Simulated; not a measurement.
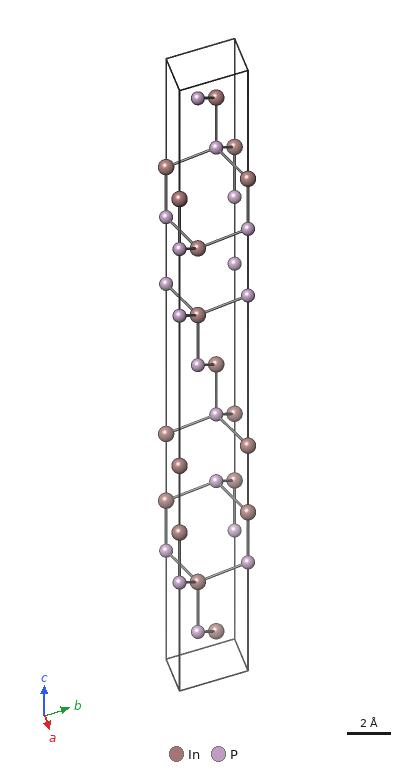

The figure gives a ball-and-stick picture of the atoms, viewed from a general direction. One conventional unit cell is framed, with atoms on its boundary repeated.

Summary of the structure:

Formula: InP. The atoms follow space group R3m (No. 160); the Bravais lattice is rhombohedral (trigonal R). It has 18 atoms to the cell (9 In, 9 P). In takes three kinds of site: 3a with three P in a trigonal pyramidal arrangement at about 2.5 Å; 3a with four P in a tetrahedral arrangement at about 2.5 Å; 3a with four P in a tetrahedral arrangement at about 2.5 Å. P takes three kinds of site: 3a with three In in a trigonal pyramidal arrangement at about 2.5 Å; 3a with four In in a tetrahedral arrangement at about 2.5 Å; 3a with four In in a tetrahedral arrangement at about 2.5 Å. The contacts within bonding distance build InP layers parallel to (001).

Starting structure: a structure as deposited in the Crystallography Open Database. The cell was then strained or its atoms displaced on purpose. It was run through an electronic-structure code as a DFT input.

Timing: the PBE single point behind this (6 atoms in its input) took 23 s on 2 threads of Arm Neoverse N1, with a peak memory of 0.49 GiB. Launch command: `dft run input.yaml --threads 2 --pin off --max-ram 5120MiB --backend cpu --events-out ev --progress --plain --runs-dir out`. The host was shared with other jobs. The program was a development build.
